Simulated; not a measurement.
## N: field-gradient calculation (part 2 of 2)

N (R-3c, 16 atoms in the cell); DFT, r2SCAN, plane-wave PAW, default files, scalar-relativistic, no spin polarisation; cutoff 500 eV, 5×5×5 k-mesh, Fermi–Dirac smearing of 0.05 eV. The structure derives from a Materials Project entry. It belongs to a series of runs on one base structure; here: functional r2SCAN.

Geometry of the input (Å; fractional positions):
```
4.9309  2.8468  4.4025
-4.9309  2.8468  4.4025
0.0000  -5.6937  4.4025
N  0.5586  0.0424  0.7208
N  0.9576  0.2792  0.4414
N  0.7208  0.5586  0.0424
N  0.9581  0.9581  0.9581
N  0.5424  0.0586  0.2208
N  0.7792  0.4576  0.9414
N  0.2792  0.4414  0.9576
N  0.0419  0.0419  0.0419
N  0.4576  0.9414  0.7792
N  0.5419  0.5419  0.5419
N  0.4414  0.9576  0.2792
N  0.4581  0.4581  0.4581
N  0.0424  0.7208  0.5586
N  0.9414  0.7792  0.4576
N  0.2208  0.5424  0.0586
N  0.0586  0.2208  0.5424
```

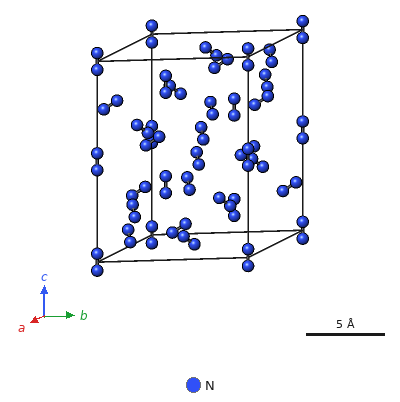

Figure 1. The structure (ball-and-stick view of the cell 3 times as large as that of the calculation, set on its symmetry axes, seen slightly off an axis).

Output, continued
```
  k-point 2: bands = ["-25.2844", "-25.2773", "-25.2625", "-25.2527", "-25.2395", "-25.2393", "-25.2103", "-25.2082", "-10.2242", "-10.2085", "-10.1956", "-10.1697", "-10.1006", "-10.0961", "-9.9961", "-9.9291", "-7.9778", "-7.9742", "-7.8609", "-7.8281", "-7.7842", "-7.7488", "-7.7446", "-7.6610", "-7.6307", "-7.6127", "-7.5820", "-7.5559", "-7.4762", "-7.4582", "-7.3827", "-7.3812", "-6.7958", "-6.6281", "-6.4131", "-6.4109", "-6.3786", "-6.3768", "-6.3033", "-6.2634", "1.9332", "2.0124", "2.0577", "2.1414", "2.2299", "2.2883", "2.4583", "2.5042", "2.5089", "2.5799", "2.6318", "2.6571", "2.6840", "2.7334", "2.7619", "2.8330"]
  k-point 18: bands = ["-25.2662", "-25.2655", "-25.2623", "-25.2542", "-25.2520", "-25.2507", "-25.2119", "-25.2118", "-10.1909", "-10.1648", "-10.1374", "-10.1327", "-10.1174", "-10.1059", "-10.0579", "-10.0207", "-7.8753", "-7.8624", "-7.8407", "-7.8212", "-7.7943", "-7.7778", "-7.7233", "-7.7147", "-7.6384", "-7.5880", "-7.5660", "-7.5601", "-7.5215", "-7.5131", "-7.5115", "-7.4988", "-6.5373", "-6.4782", "-6.4517", "-6.4343", "-6.4211", "-6.4125", "-6.3562", "-6.3344", "1.9728", "2.0316", "2.1594", "2.1832", "2.2173", "2.2452", "2.2636", "2.3141", "2.4330", "2.4979", "2.6254", "2.6401", "2.8232", "2.8694", "2.9070", "2.9607"]
--- Löwdin populations: 16 sites ---
  site symbol       q [e]
     0      N      4.9144
     1      N      4.9144
     2      N      4.9144
     3      N      4.9138
     4      N      4.9144
     5      N      4.9144
     6      N      4.9144
     7      N      4.9138
     8      N      4.9144
     9      N      4.9138
    10      N      4.9144
    11      N      4.9138
    12      N      4.9144
    13      N      4.9144
    14      N      4.9144
    15      N      4.9144
  spilling = 0.017147 (of n_electrons = 80.000000)
```

File populations.tsv
```
# site	symbol	l	j	q
# orbitals = lowdin
# n_electrons = 80.000000
# spilling = 0.017147
0	N	0_2S	-	1.584253
0	N	1_2P	-	3.330152
1	N	0_2S	-	1.584253
1	N	1_2P	-	3.330152
2	N	0_2S	-	1.584253
2	N	1_2P	-	3.330152
3	N	0_2S	-	1.583026
3	N	1_2P	-	3.330819
4	N	0_2S	-	1.584253
4	N	1_2P	-	3.330152
5	N	0_2S	-	1.584253
5	N	1_2P	-	3.330152
6	N	0_2S	-	1.584253
6	N	1_2P	-	3.330152
7	N	0_2S	-	1.583026
7	N	1_2P	-	3.330819
8	N	0_2S	-	1.584253
8	N	1_2P	-	3.330152
9	N	0_2S	-	1.583026
9	N	1_2P	-	3.330819
10	N	0_2S	-	1.584253
10	N	1_2P	-	3.330152
11	N	0_2S	-	1.583026
11	N	1_2P	-	3.330819
12	N	0_2S	-	1.584253
12	N	1_2P	-	3.330152
13	N	0_2S	-	1.584253
13	N	1_2P	-	3.330152
14	N	0_2S	-	1.584253
14	N	1_2P	-	3.330152
15	N	0_2S	-	1.584253
15	N	1_2P	-	3.330152
```

File rho_z.tsv
```
# z_ang	rho[e/angstrom^3]
# format = dft-planar-average/11
# lattice	4.930869035	2.846838565	4.402491185
# lattice	-4.930869035	2.846838565	4.402491185
# lattice	0.000000000	-5.693677129	4.402491185
# sites	16
# site	7	2.545455421	-2.393240617	5.819325684
# site	7	3.345334882	1.007808751	7.388147871
# site	7	0.799879461	3.401049367	5.819325684
# site	7	0.000000000	0.000000000	12.654620335
# site	7	2.385413613	0.453597948	3.618080092
# site	7	1.585534153	-1.839029814	9.589393464
# site	7	-0.799879461	-3.401049367	7.388147871
# site	7	0.000000000	0.000000000	0.552853220
# site	7	-2.385413613	-0.453597948	9.589393464
# site	7	0.000000000	0.000000000	7.156589998
# site	7	-2.545455421	2.393240617	7.388147871
# site	7	0.000000000	0.000000000	6.050883557
# site	7	-3.345334882	-1.007808751	5.819325684
# site	7	0.799879461	2.292627762	9.589393464
# site	7	-1.585534153	1.839029814	3.618080092
# site	7	-0.799879461	-2.292627762	3.618080092
0.000000	3.880698e-1
0.133282	3.792254e-1
0.266563	3.555777e-1
0.399845	3.227886e-1
0.533127	2.825235e-1
0.666409	2.332218e-1
0.799690	1.809056e-1
0.932972	1.394247e-1
1.066254	1.177767e-1
1.199536	1.151917e-1
1.332817	1.252511e-1
1.466099	1.412975e-1
1.599381	1.575896e-1
1.732663	1.678372e-1
1.865944	1.678372e-1
1.999226	1.575896e-1
2.132508	1.412975e-1
2.265790	1.252511e-1
2.399071	1.151917e-1
2.532353	1.177767e-1
2.665635	1.394247e-1
2.798917	1.809056e-1
2.932198	2.332218e-1
3.065480	2.825235e-1
3.198762	3.227886e-1
3.332043	3.555777e-1
3.465325	3.792254e-1
3.598607	3.880698e-1
3.731889	3.792254e-1
3.865170	3.555777e-1
3.998452	3.227886e-1
4.131734	2.825235e-1
4.265016	2.332218e-1
4.398297	1.809056e-1
4.531579	1.394247e-1
4.664861	1.177767e-1
4.798143	1.151917e-1
4.931424	1.252511e-1
5.064706	1.412975e-1
5.197988	1.575896e-1
5.331270	1.678372e-1
5.464551	1.678372e-1
5.597833	1.575896e-1
5.731115	1.412975e-1
5.864397	1.252511e-1
5.997678	1.151917e-1
6.130960	1.177767e-1
6.264242	1.394247e-1
6.397523	1.809056e-1
6.530805	2.332218e-1
6.664087	2.825235e-1
6.797369	3.227886e-1
6.930650	3.555777e-1
7.063932	3.792254e-1
```

File v_z.tsv
```
# z_ang	v_es[eV]	v_tot[eV]
# format = dft-planar-average/11
# xc	r2scan
# density_cutoff_ev	2000
# datasets	N=:simpson_from_first_knot:soft:shift=0
# lattice	4.930869035	2.846838565	4.402491185
# lattice	-4.930869035	2.846838565	4.402491185
# lattice	0.000000000	-5.693677129	4.402491185
# sites	16
# site	7	2.545455421	-2.393240617	5.819325684
# site	7	3.345334882	1.007808751	7.388147871
# site	7	0.799879461	3.401049367	5.819325684
# site	7	0.000000000	0.000000000	12.654620335
# site	7	2.385413613	0.453597948	3.618080092
# site	7	1.585534153	-1.839029814	9.589393464
# site	7	-0.799879461	-3.401049367	7.388147871
# site	7	0.000000000	0.000000000	0.552853220
# site	7	-2.385413613	-0.453597948	9.589393464
# site	7	0.000000000	0.000000000	7.156589998
# site	7	-2.545455421	2.393240617	7.388147871
# site	7	0.000000000	0.000000000	6.050883557
# site	7	-3.345334882	-1.007808751	5.819325684
# site	7	0.799879461	2.292627762	9.589393464
# site	7	-1.585534153	1.839029814	3.618080092
# site	7	-0.799879461	-2.292627762	3.618080092
0.000000	-2.505408e0	-1.064337e1
0.133282	-2.364820e0	-1.035417e1
0.266563	-1.974409e0	-9.682333e0
0.399845	-1.403148e0	-8.870773e0
0.533127	-6.460048e-1	-7.894531e0
0.666409	3.448973e-1	-6.636630e0
0.799690	1.419599e0	-5.211207e0
0.932972	2.275509e0	-3.998241e0
1.066254	2.668332e0	-3.278866e0
1.199536	2.631724e0	-3.054873e0
1.332817	2.365593e0	-3.091374e0
1.466099	1.999353e0	-3.231405e0
1.599381	1.656015e0	-3.349595e0
1.732663	1.448706e0	-3.364318e0
1.865944	1.448706e0	-3.364318e0
1.999226	1.656015e0	-3.349595e0
2.132508	1.999353e0	-3.231405e0
2.265790	2.365593e0	-3.091374e0
2.399071	2.631724e0	-3.054873e0
2.532353	2.668332e0	-3.278866e0
2.665635	2.275509e0	-3.998241e0
2.798917	1.419599e0	-5.211207e0
2.932198	3.448973e-1	-6.636630e0
3.065480	-6.460048e-1	-7.894531e0
3.198762	-1.403148e0	-8.870773e0
3.332043	-1.974409e0	-9.682333e0
3.465325	-2.364820e0	-1.035417e1
3.598607	-2.505408e0	-1.064337e1
3.731889	-2.364820e0	-1.035417e1
3.865170	-1.974409e0	-9.682333e0
3.998452	-1.403148e0	-8.870773e0
4.131734	-6.460048e-1	-7.894531e0
4.265016	3.448973e-1	-6.636630e0
4.398297	1.419599e0	-5.211207e0
4.531579	2.275509e0	-3.998241e0
4.664861	2.668332e0	-3.278866e0
4.798143	2.631724e0	-3.054873e0
4.931424	2.365593e0	-3.091374e0
5.064706	1.999353e0	-3.231405e0
5.197988	1.656015e0	-3.349595e0
5.331270	1.448706e0	-3.364318e0
5.464551	1.448706e0	-3.364318e0
5.597833	1.656015e0	-3.349595e0
5.731115	1.999353e0	-3.231405e0
5.864397	2.365593e0	-3.091374e0
5.997678	2.631724e0	-3.054873e0
6.130960	2.668332e0	-3.278866e0
6.264242	2.275509e0	-3.998241e0
6.397523	1.419599e0	-5.211207e0
6.530805	3.448973e-1	-6.636630e0
6.664087	-6.460048e-1	-7.894531e0
6.797369	-1.403148e0	-8.870773e0
6.930650	-1.974409e0	-9.682333e0
7.063932	-2.364820e0	-1.035417e1
```

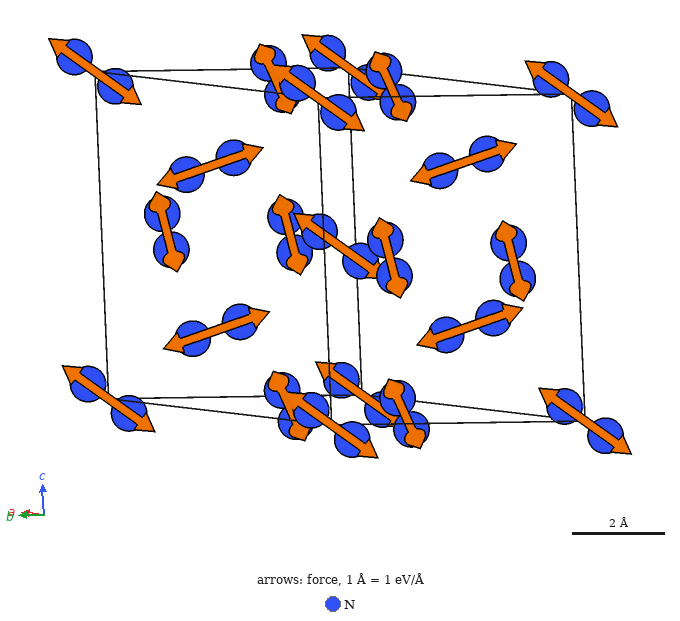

Figure 2. Forces on the atoms as orange arrows (ball-and-stick view of the cell of the calculation, seen at an oblique angle; atoms are numbered from 1 in the order of the input). The largest act on N4, N8, N10, N12 (1.83 eV/Å); N1, N2, N3, N5, N6, N7 and 6 more (1.82 eV/Å). The geometry is not a stationary point of this energy.

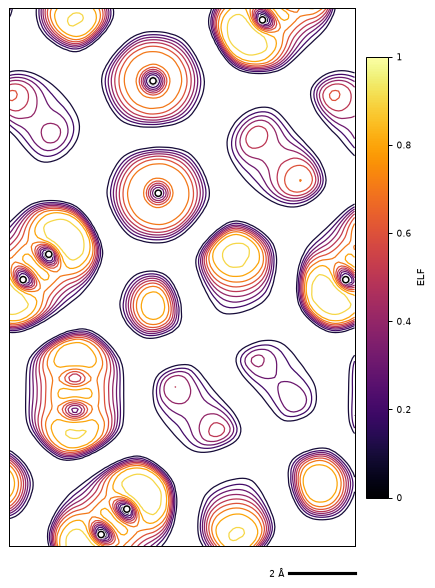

Figure 3. Electron localisation function on the (011) plane of the conventional cell. Circles mark the nuclei in the plane (N). The section cuts through N sites. N–N (1.11 Å): the ELF peaks at about 0.85 between the atoms (inside overlapping PAW spheres, so only a guide); a multiple bond by its length, whose ELF region spreads away from the axis. The fields are those of the smooth PAW valence density.

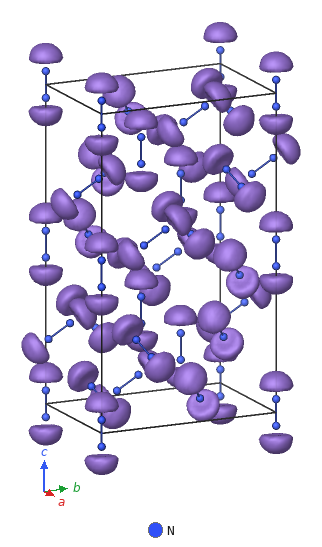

Figure 4. Isosurface of the electron localisation function at 0.9 (purple), seen slightly off an axis. Core shells and regions of very low density are left out. Sticks mark near contacts. The outline is the cell set on symmetry axes. Values along some short contacts: N–N (1.11 Å): the ELF peaks at about 0.85 between the atoms (inside overlapping PAW spheres, so only a guide) (a double or triple bond).

Key numbers

```csv
quantity,value
outcome,converged
space group (tolerance 0.01 Å),R-3c (167)
electrons treated,80
free energy,−6157.1278 eV
Fermi energy,−2.179 eV
gap on the k-point mesh,8.05 eV
pressure,−2.27 GPa
field gradient V_zz (10²¹ V/m²),"N −11.28, N −11.28, N −11.28, N −11.24, N −11.28, N −11.28, N −11.28, N −11.24 (the first 8 of 16 sites)"
largest force (length of the vector),1.828 eV/Å
wall time,76 s
peak memory,1.3 GiB
```

Hardware used: one thread of Arm Neoverse V1. The host was shared, and the program was a development build.
